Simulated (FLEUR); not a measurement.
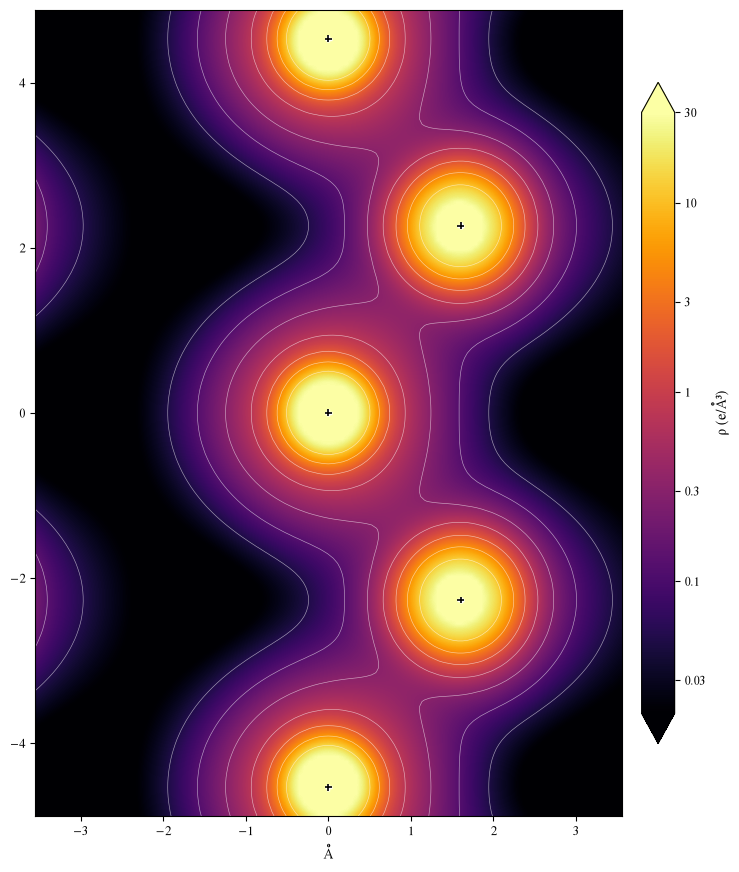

The electron density on a plane through atoms (crosses mark nuclei in the plane).

The calculation used Kohn-Sham DFT of a periodic cell, PBEsol, all-electron in FLEUR.

Candidates:
A. Si₂W, a = 3.21 Å, b = 3.21 Å, c = 4.53 Å, α = 110.79°, β = 110.79°, γ = 90.00°. Space group P1; changed on purpose from its base cell (atoms moved at random by about 0.05 A); not relaxed (largest force 0.9 eV/Å).
B. Co, a = 2.47 Å, b = 2.47 Å, c = 4.02 Å, α = 90.00°, β = 90.00°, γ = 120.00°. Space group P6₃/mmc; a cell that goes back to a database of computed crystals (as listed there, or changed since), not necessarily the ambient phase; spin-polarised.
C. CdTe, a = 6.41 Å, b = 6.41 Å, c = 6.41 Å, α = 90.00°, β = 90.00°, γ = 90.00°. Space group F-43m.

Question: Which candidate gave the map?

Answer: Candidate C: CdTe on the (101) plane of the conventional cell, which holds Te and Cd. Cd–Te (2.78 Å): ρ is about 0.37 e/Å³ halfway.

Timing: of two of the runs behind this (PBEsol single point; inputs of 2 atoms), the shorter took 2.2 min of wall time and the longer 2.5 min, on one thread of Arm Neoverse V2. Launch command: `inpgen -f crystal.txt -profile fastHighL; fleur_MPI`. The hosts were shared with other jobs.
